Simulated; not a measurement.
# Calculations on AlGa3N4

**1. One mode**

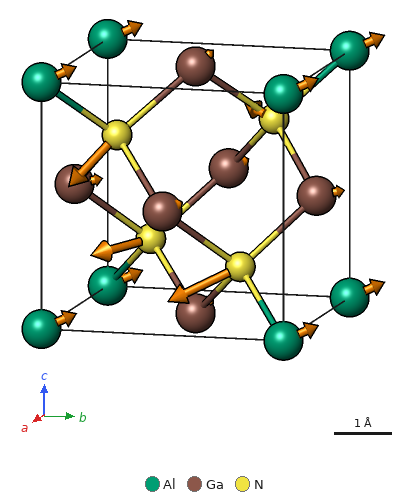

One vibrational mode of crystalline AlGa$_{3}$N$_{4}$ at the zone centre. The orange arrows give the relative displacements of the atoms. The picture is a ball-and-stick view of the cell of the calculation, seen slightly off an axis.

Theory: DFT LDA, scalar-relativistic, plane waves, PAW. Set-up: plane-wave cutoff 420 eV; k-point mesh 6 × 6 × 6; occupations fixed; no spin polarisation.

Frequencies are those without the non-analytic (LO–TO) term.

Describe the mode and give its frequency.

This is the T₂ mode (triply degenerate; one member of the set is drawn) at 71.3 meV, optical level 4 of 8, counted from below, infrared- and Raman-active by symmetry. It stretches the Ga–N bonds (1.93 Å); the kinetic energy is shared as N 83 %, Ga 10 %, Al 7 %. Its infrared intensity is 130 (D/Å)²/amu for the set.

**2. One mode**

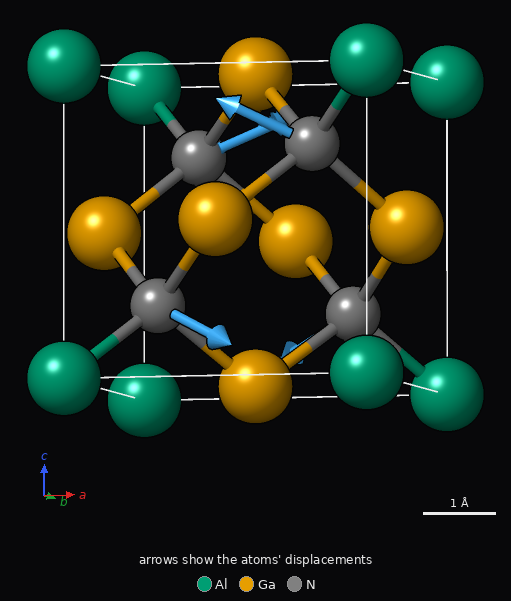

One vibrational mode of a crystal of AlGa$_{3}$N$_{4}$ at 0.98 times its rest volume at the zone centre. Displacements are drawn as blue arrows; their common scale and sign are arbitrary. Style: ball-and-stick. Shown: the cell of the calculation, from a free direction.

These are results of an electronic-structure code, DFT LDA, scalar-relativistic, plane waves, PAW, not measurements.

Input
```yaml
crystal:
  lattice:
    - [4.3972590926, 0.0, 0.0]
    - [0.0, 4.3972590926, 0.0]
    - [0.0, 0.0, 4.3972590926]
  atoms:
    - { symbol: Al, position: [0.0, 0.0, 0.0] }
    - { symbol: Ga, position: [0.5, 0.5, 0.0] }
    - { symbol: Ga, position: [0.5, 0.0, 0.5] }
    - { symbol: Ga, position: [0.0, 0.5, 0.5] }
    - { symbol: "N", position: [0.7548594416, 0.7548594416, 0.2451405584] }
    - { symbol: "N", position: [0.7548594416, 0.2451405584, 0.7548594416] }
    - { symbol: "N", position: [0.2451405584, 0.7548594416, 0.7548594416] }
    - { symbol: "N", position: [0.2451405584, 0.2451405584, 0.2451405584] }
basis:
  ecutwfc: 420
kpoints:
  mp_grid: { grid: [6, 6, 6] }
hamiltonian:
  xc: lda
scf:
  occupations: { method: fixed }
output:
  eigenvalues: true
phonons:
  method: dfpt
  dielectric: true
  rigid_motions: translations
  eigenvectors: true
```

Run as
```bash
dft run input.yaml --threads 2 --pin off --max-ram 6144MiB --backend cpu --events-out ev --progress --plain --runs-dir out
```

Frequencies are those without the non-analytic (LO–TO) term.

**Give the symmetry, activity and frequency of this mode.**

This is the E mode (doubly degenerate; one member of the set is drawn) at 709 cm⁻¹, optical level 7 of 8, counted from below, Raman-active by symmetry. The Al and Ga atoms stay at rest; atoms of one kind move against one another, with no net shift of their sublattice; it stretches the Ga–N bonds (1.92 Å).

**3. Softest mode**

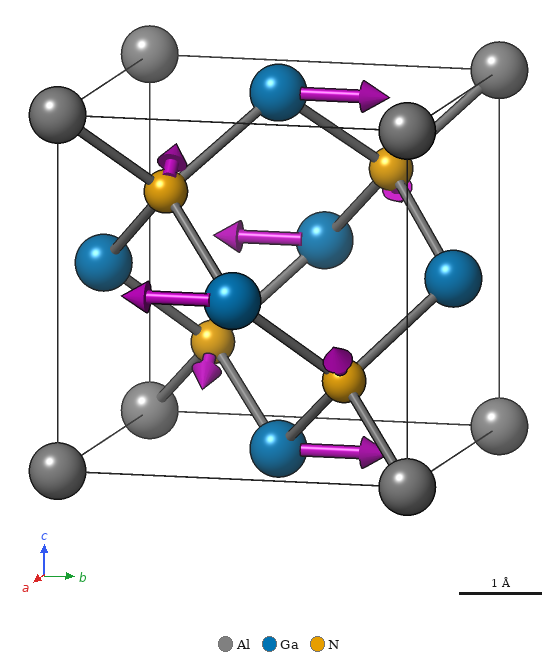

The lowest optical mode of a crystal of AlGa₃N₄ relaxed at 2 GPa, space group P-43m (No. 215), at the zone centre. The purple arrows give the relative displacements of the atoms. Style: ball-and-stick. Shown: the cell of the calculation, slightly off an axis.

Theory: DFT LDA, scalar-relativistic, plane waves, PAW.

Input
```yaml
crystal:
  lattice:
    - [4.4128197791, 0.0, 0.0]
    - [0.0, 4.4128197791, 0.0]
    - [0.0, 0.0, 4.4128197791]
  atoms:
    - { symbol: Al, position: [0.0, 0.0, 0.0] }
    - { symbol: Ga, position: [0.5, 0.5, 0.0] }
    - { symbol: Ga, position: [0.5, 0.0, 0.5] }
    - { symbol: Ga, position: [0.0, 0.5, 0.5] }
    - { symbol: "N", position: [0.7548411205, 0.7548411205, 0.2451588795] }
    - { symbol: "N", position: [0.7548411205, 0.2451588795, 0.7548411205] }
    - { symbol: "N", position: [0.2451588795, 0.7548411205, 0.7548411205] }
    - { symbol: "N", position: [0.2451588795, 0.2451588795, 0.2451588795] }
basis:
  ecutwfc: 420
kpoints:
  mp_grid: { grid: [6, 6, 6] }
hamiltonian:
  xc: lda
scf:
  occupations: { method: fixed }
output:
  eigenvalues: true
phonons:
  method: dfpt
  dielectric: true
  rigid_motions: translations
  eigenvectors: true
```

Command:
```bash
dft run input.yaml --threads 2 --pin off --max-ram 6144MiB --backend cpu --events-out ev --progress --plain --runs-dir out
```

Frequencies are those without the non-analytic (LO–TO) term.

Q: Is this crystal at a minimum with respect to the drawn distortion?

A: Yes: this softest mode has a real frequency, and so have all others here. That speaks for this wave vector alone: the rest of the zone isn't judged here. This is the T₁ mode (triply degenerate; one member of the set is drawn) at 194 cm⁻¹, the lowest optical level, silent by symmetry (neither infrared- nor Raman-active). The Al atoms stay at rest; atoms of one kind move against one another, with no net shift of any sublattice; it mainly bends the Al–N, Ga–N bonds; the kinetic energy is shared as Ga 92 %, N 8 %.

**4. Softest mode**

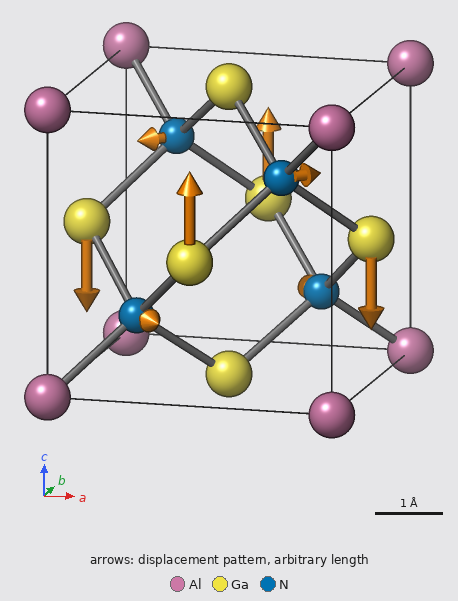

The lowest optical mode of a crystal of AlGa3N4 at 1.02 times its rest volume, space group P-43m (No. 215), at the zone centre. The orange arrows are the displacements of the atoms (eigenvector over the root of the mass), of arbitrary overall length and sign. A ball-and-stick model of the cell of the calculation, seen slightly off an axis.

The calculation used DFT LDA, scalar-relativistic, plane waves, PAW. Settings: plane-wave cutoff 420 eV; k-point mesh 6 × 6 × 6; occupations fixed; no spin polarisation.

Frequencies are those without the non-analytic (LO–TO) term.

Is this crystal at a minimum with respect to the drawn distortion?

Yes: this softest mode has a real frequency, and so have all others here. That speaks for this wave vector alone: the rest of the zone isn't judged here. This is the T₁ mode (triply degenerate; one member of the set is drawn) at 194 cm⁻¹, the lowest optical level, silent by symmetry (neither infrared- nor Raman-active). The Al atoms stay at rest; atoms of one kind move against one another, with no net shift of any sublattice; it mainly bends the Al–N, Ga–N bonds; the kinetic energy is shared as Ga 93 %, N 7 %.

Timing: 4 timed runs behind this (LDA phonon) needed 2.7 to 4.8 min of wall time each, on 2 threads of Arm Neoverse V2 or Intel Xeon at 2.5 GHz (Skylake/Cascade Lake). The hosts were shared, and the program was a development build.
